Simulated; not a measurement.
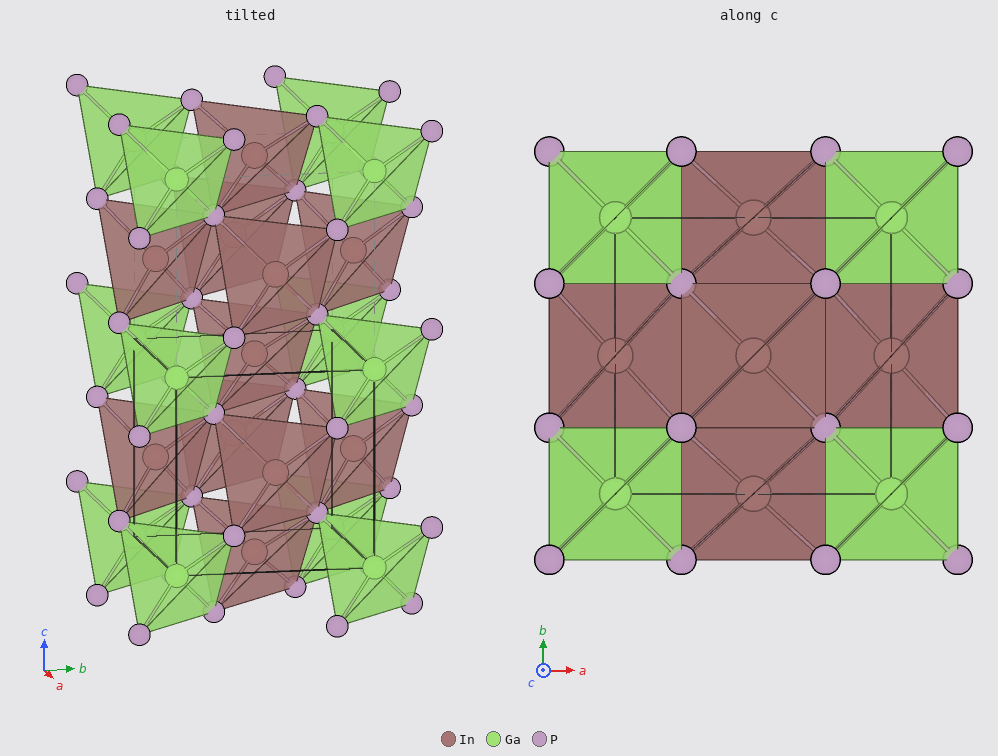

Drawn in the polyhedral manner and seen slightly off an axis and along the c axis. The solid box is one conventional unit cell, and 1×1×2 cells are shown. Some atoms of the next cells are drawn as well.

In₃GaP₄, space group P-43m (No. 215), a = 5.77 Å, b = 5.77 Å, c = 5.77 Å, α = 90.00°, β = 90.00°, γ = 90.00°.

Level of theory: DFT PBEsol, scalar-relativistic, plane waves, PAW. Settings were a 420 eV plane-wave basis, k-points about 0.18 Å⁻¹ apart, Gaussian smearing of 0.01 eV, no spin polarisation.

Is the electronic structure metallic or gapped?

A semiconductor at this level, with a gap of 0.76 eV on the k-mesh (the true edges may lie between mesh points, so the gap can be somewhat smaller).

Its origin is a structure listed in the Materials Project, with elements exchanged, so it need not be a known form of the compound. The geometry is the end of a relaxation with DFT PBEsol, scalar-relativistic, plane waves, PAW.

The PBEsol cell relaxation behind this (8 atoms in its input) took 87 s of wall time on one thread of Arm Neoverse V1, with a peak memory of 0.46 GiB. The host was shared, so the time is rough. The program was a development build.
